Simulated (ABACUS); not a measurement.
# PtS (P4_2/mmc) in ABACUS: single point with PBEsol

Aim: the single point of PtS with PBEsol.

Program: ABACUS 3.10.1. These are calculated values, not measurements. Logs are shortened: lines on timing, memory, paths and dates and some standing lists are left out, and cuts for length are marked.

## Step 1: The crystal as given

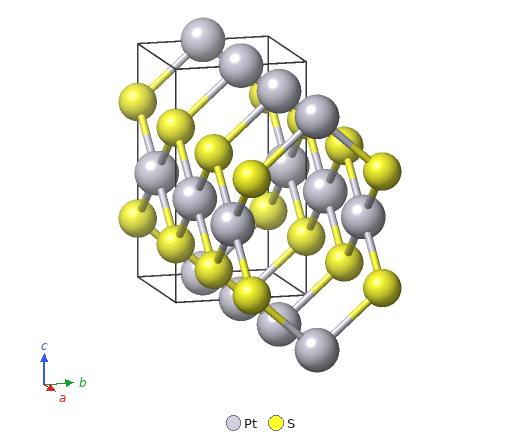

The structure, seen slightly off an axis (platinum light grey, sulfur yellow).

The cell comes from a database or a generator and needn't be the stable form of this composition.

## Step 2: Single point, PBEsol

Input file INPUT:

```
INPUT_PARAMETERS
suffix              PtS
calculation         scf
basis_type          pw
pseudo_dir          ./
latname             st
symmetry            1
dft_functional      pbesol
ecutwfc             84
pseudo_rcut         7
nspin               1
nbands              35
ks_solver           dav
smearing_method     fd
smearing_sigma      0.00367493
scf_thr             1e-08
scf_nmax            100
mixing_type         broyden
mixing_beta         0.7
cal_force           1
cal_stress          1
out_chg             1
out_pot             2
out_elf             1
```

Input file STRU:

```
ATOMIC_SPECIES
Pt 195.0840 Pt_ONCV_PBE-1.2.upf
S 32.0600 S_ONCV_PBE-1.2.upf

LATTICE_CONSTANT
6.6035756227

LATTICE_PARAMETERS
1.7502821214

ATOMIC_POSITIONS
Direct

Pt
0.0
2
0.0000000000 0.5000000000 0.0000000000 1 1 1
0.5000000000 0.0000000000 0.5000000000 1 1 1

S
0.0
2
0.0000000000 0.0000000000 0.2500000000 1 1 1
0.0000000000 0.0000000000 0.7500000000 1 1 1
```

Input file KPT:

```
K_POINTS
0
Gamma
6 6 4 0 0 0
```

Potentials or basis: SG15 ONCV 1.2 PBE, plane waves.

On the command line:

```sh
> OMP_NUM_THREADS=1 mpirun -np 4 abacus > log
```

running log:

```text
ABACUS v3.10.1

               Atomic-orbital Based Ab-initio Computation at UStc

 ------------------------------------------------------------------------------------

 READING GENERAL INFORMATION
                           global_out_dir = OUT.PtS/
                           global_in_card = INPUT
                               pseudo_dir = ./
                              orbital_dir =
                                    DSIZE = 4
                                    GSIZE = 1

 READING UNITCELL INFORMATION
                                    ntype = 2
                  lattice constant (Bohr) = 6.60358
              lattice constant (Angstrom) = 3.49446

 READING ATOM TYPE 1
                               atom label = Pt
                      L=0, number of zeta = 1
                      L=1, number of zeta = 1
                      L=2, number of zeta = 1
             number of atom for this type = 2

 READING ATOM TYPE 2
                               atom label = S
                      L=0, number of zeta = 1
                      L=1, number of zeta = 1
                      L=2, number of zeta = 1
             number of atom for this type = 2

                        TOTAL ATOM NUMBER = 4
DIRECT COORDINATES
    atom                   x                   y                   z     mag                  vx                  vy                  vz
taud_Pt1            0.0000000000        0.5000000000        0.0000000000  0.0000        0.0000000000        0.0000000000        0.0000000000
taud_Pt2            0.5000000000        0.0000000000        0.5000000000  0.0000        0.0000000000        0.0000000000        0.0000000000
taud_S1            0.0000000000        0.0000000000        0.2500000000  0.0000        0.0000000000        0.0000000000        0.0000000000
taud_S2            0.0000000000        0.0000000000        0.7500000000  0.0000        0.0000000000        0.0000000000        0.0000000000

                          Volume (Bohr^3) = 504.017
                             Volume (A^3) = 74.6876

 Lattice vectors: (Cartesian coordinate: in unit of a_0)
                   +1                  +0                  +0
                   +0                  +1                  +0
                   +0                  +0            +1.75028
 Reciprocal vectors: (Cartesian coordinate: in unit of 2 pi/a_0)
                   +1                  -0                  +0
                   -0                  +1                  -0
                   +0                  -0           +0.571336
 The esolver type has been set to : ksdft_pw

                PAO radial cut off (Bohr) = 7

 Read in pseudopotential file is Pt_ONCV_PBE-1.2.upf
                     pseudopotential type = NC
          exchange-correlation functional = PBE
                 nonlocal core correction = 0
                        valence electrons = 18
                                     lmax = 3
                           number of zeta = 0
                     number of projectors = 8
                           L of projector = 0
                           L of projector = 0
                           L of projector = 1
                           L of projector = 1
                           L of projector = 2
                           L of projector = 2
                           L of projector = 3
                           L of projector = 3
 XC functional updated to : pbesol
          exchange-correlation functional = PBESOL
                PAO radial cut off (Bohr) = 7

 Read in pseudopotential file is S_ONCV_PBE-1.2.upf
                     pseudopotential type = NC
          exchange-correlation functional = PBE
                 nonlocal core correction = 0
                        valence electrons = 6
                                     lmax = 1
                           number of zeta = 0
                     number of projectors = 4
                           L of projector = 0
                           L of projector = 0
                           L of projector = 1
                           L of projector = 1
 XC functional updated to : pbesol
          exchange-correlation functional = PBESOL
     initial pseudo atomic orbital number = 0

 SETUP THE ELECTRONS NUMBER
            electron number of element Pt = 18
      total electron number of element Pt = 36
             electron number of element S = 6
       total electron number of element S = 12
            AUTOSET number of electrons:  = 48
                           occupied bands = 24
                                   NBANDS = 35
                                   NLOCAL = 36

%%%%%%%%%%%%%%%%%%%%%%%%%%%%%%%%%%%%%%%%%%%%%%%%%%%%%%%%%%%%%%%%%%%%%%%%%%%%%%%%%%%%%%%%%%%%%%%%%%%%%%%%%%
 Warning: the number of valence electrons in pseudopotential > 10 for Pt: [Xe] 4f14 5d9 6s1
 Pseudopotentials with additional electrons can yield (more) accurate outcomes, but may be less efficient.
 If you're confident that your chosen pseudopotential is appropriate, you can safely ignore this warning.
[... 63 lines left out ...]
                                       C6 = 0
                                       S1 = 3
                                       S3 = 0
                                       S4 = 0
                                       S6 = 0
                              POINT GROUP = D_2h
               POINT GROUP IN SPACE GROUP = D_4h

 SETUP K-POINTS
                                    nspin = 1
                   Input type of k points = Monkhorst-Pack(Gamma)
                                   nkstot = 144
                       right hand lattice = 1
(for reciprocal lattice: )
                             BRAVAIS TYPE = 5
                     BRAVAIS LATTICE NAME = 05. Tetrogonal P (simple)
                                    ibrav = 5
                       right hand lattice = 1
(for k-lattice: )
                             BRAVAIS TYPE = 5
                     BRAVAIS LATTICE NAME = 05. Tetrogonal P (simple)
                                    ibrav = 5
                       right hand lattice = 1
                        ROTATION MATRICES = 16
                               nkstot_ibz = 30
K-POINTS REDUCTION ACCORDING TO SYMMETRY
     IBZ    DIRECT_X    DIRECT_Y    DIRECT_Z  WEIGHT  ibz2bz
       1  0.00000000  0.00000000  0.00000000  0.0069       0
       2  0.16666667  0.00000000  0.00000000  0.0278       1
       3  0.33333333  0.00000000  0.00000000  0.0278       2
       4  0.50000000  0.00000000  0.00000000  0.0139       3
       5  0.16666667  0.16666667  0.00000000  0.0278       7
       6  0.33333333  0.16666667  0.00000000  0.0556       8
[... 22 lines left out ...]
      29  0.50000000  0.33333333  0.50000000  0.0278      87
      30  0.50000000  0.50000000  0.50000000  0.0069      93

                               nkstot now = 30
[... K-POINTS DIRECT COORDINATES: 30 rows ...]

           k-point number in this process = 30
       minimum distributed K point number = 30
[... stars of the k points ...]

[... K-POINTS CARTESIAN COORDINATES: 30 rows ...]

[... K-POINTS DIRECT COORDINATES: 30 rows ...]

 SETUP PLANE WAVES FOR WAVE FUNCTIONS
     energy cutoff for wavefunc (unit:Ry) = 84
              fft grid for wave functions = [ 40, 40, 72 ]
                    number of plane waves = 8249
                         number of sticks = 341

 PARALLEL PW FOR WAVE FUNCTIONS
     PROC   COLUMNS(POT)             PW
        1             85           2061
        2             85           2061
        3             86           2066
        4             85           2061
 --------------- sum -------------------
        4            341           8249

 SETUP NONLOCAL PSEUDOPOTENTIALS IN PLANE WAVE BASIS
 Pt non-local projectors:
 projector 1 L=0
 projector 2 L=0
 projector 3 L=1
 projector 4 L=1
 projector 5 L=2
 projector 6 L=2
 projector 7 L=3
 projector 8 L=3
 S non-local projectors:
 projector 1 L=0
 projector 2 L=0
 projector 3 L=1
 projector 4 L=1
      TOTAL NUMBER OF NONLOCAL PROJECTORS = 80

 Init Non-Local PseudoPotential table :
 Init Non-Local-Pseudopotential done.

                                     npwx = 1643

 -------------------------------------------
 SELF-CONSISTENT
 -------------------------------------------
                                 init_chg = atomic

 PW ALGORITHM --------------- ION=   1  ELEC=   1--------------------------------
 Notice: Threshold on eigenvalues was too large.
 hsover_error=0.48 > DRHO=0.0781372
 Origin diag ethr = 0.01
 New diag ethr = 0.000162786

 Density error is 0.0724674190533
                          Error Threshold = 0.000162785912058
----------------------------------------------------------
     Energy           Rydberg                 eV
----------------------------------------------------------
 E_KohnSham     -525.8140813859      -7154.0675954843
 E_Harris       -524.4262970938      -7135.1858215170
 E_Fermi        0.8997225121         12.2413527837
----------------------------------------------------------
[... 63 lines left out ...]
 Density error is 3.01267892363e-09
                          Error Threshold = 2.49034273116e-10
----------------------------------------------------------
     Energy           Rydberg                 eV
----------------------------------------------------------
 E_KohnSham     -525.8204885479      -7154.1547693951
 E_KS(sigma->0) -525.8204775405      -7154.1546196320
 E_Harris       -525.8198851300      -7154.1465594737
 E_band         -43.4946812830       -591.7754981421
 E_one_elec     -241.4303766143      -3284.8287922410
 E_Hartree      135.0174875357       1837.0071601299
 E_xc           -55.0338659081       -748.7741593177
 E_Ewald        -364.3737115465      -4957.5586784401
 E_entropy(-TS) -0.0000220148        -0.0002995262
 E_descf        0.0000000000         0.0000000000
 E_exx          0.0000000000         0.0000000000
 E_Fermi        0.9145373125         12.4429184831
----------------------------------------------------------

 charge density convergence is achieved
 final etot is -7154.1547694 eV
 EFERMI = 12.442918483 eV
The vacuum level is 11.384173513 eV

 STATE ENERGY(eV) AND OCCUPATIONS    NSPIN == 1
 1/30 kpoint (Cartesian) = 0.0000 0.0000 0.0000 (1643 pws)
       1       -86.1500      0.0138889
       2       -86.1499      0.0138889
       3       -40.5155      0.0138889
       4       -40.5155      0.0138889
       5       -40.4331      0.0138889
       6       -40.4234      0.0138889
[... 212 lines left out ...]
      34        22.3391    1.22640e-87
      35        24.1762        0.00000

[... levels at 24 further k points ...]

------------------------------------------------------------------------------------------
 TOTAL-FORCE (eV/Angstrom)
------------------------------------------------------------------------------------------
                       Pt1         0.0000000000         0.0000000000         0.0000000000
                       Pt2         0.0000000000         0.0000000000         0.0000000000
                        S1         0.0000000000         0.0000000000         0.0000000000
                        S2         0.0000000000         0.0000000000         0.0000000000
------------------------------------------------------------------------------------------

----------------------------------------------------------------
 TOTAL-STRESS (KBAR)
----------------------------------------------------------------
       -16.2123929469         0.0000000000         0.0000000000
         0.0000000000       -16.2123929469         0.0000000000
         0.0000000000         0.0000000000       -27.7849973893
----------------------------------------------------------------
 TOTAL-PRESSURE: -20.069928 KBAR

 --------------------------------------------
 !FINAL_ETOT_IS -7154.1547693951497422 eV
 --------------------------------------------
```

Run time: 24 s. Hardware: 4 MPI ranks of Intel Xeon 6975P-C (Granite Rapids), shared host; peak memory 0.4 GiB.

Results:

```yaml
Free_energy: -7154.1548 eV
Pressure: -2.0 GPa
Band_gap_on_the_k_mesh: 0.41 eV, direct
```

Stress tensor (GPa, compression positive):
```
-1.62  0.00  0.00
 0.00 -1.62  0.00
 0.00  0.00 -2.78
```

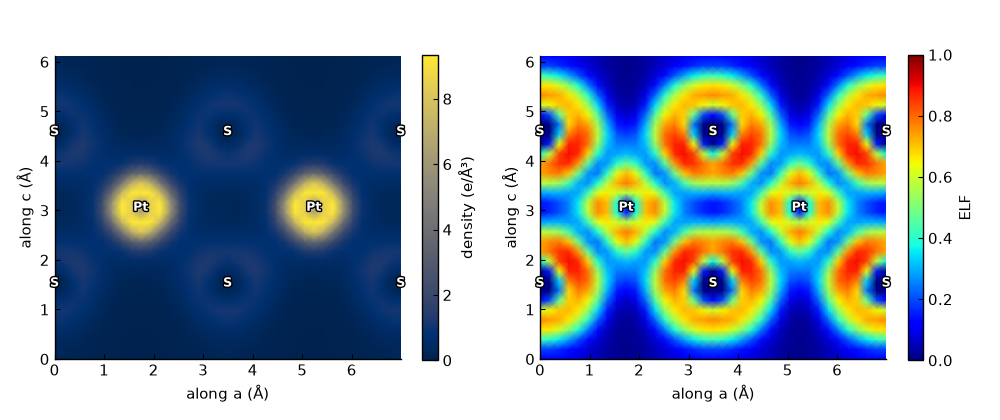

Density (left) and ELF (right) in the ac plane at y = 0.000 (fractional), which holds Pt and S. Only atoms in the plane are labelled. Both are smooth PAW fields of the valence electrons: close to the nuclei they are not physical.

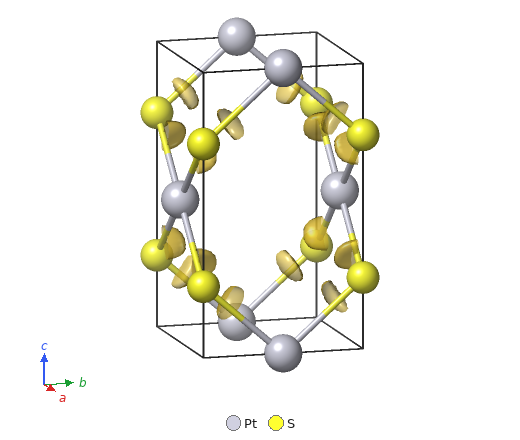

Surface of ELF = 0.84, just under the lower of the main maxima, in one cell; it is cut at the cell's faces.

The highest ELF values outside the cores: 0.90 in the shell around S, 0.7 Å from S.

Caveat: the potentials were made for another functional, which shifts forces and pressure; spin-orbit coupling is left out, which moves the levels of the heavy elements.
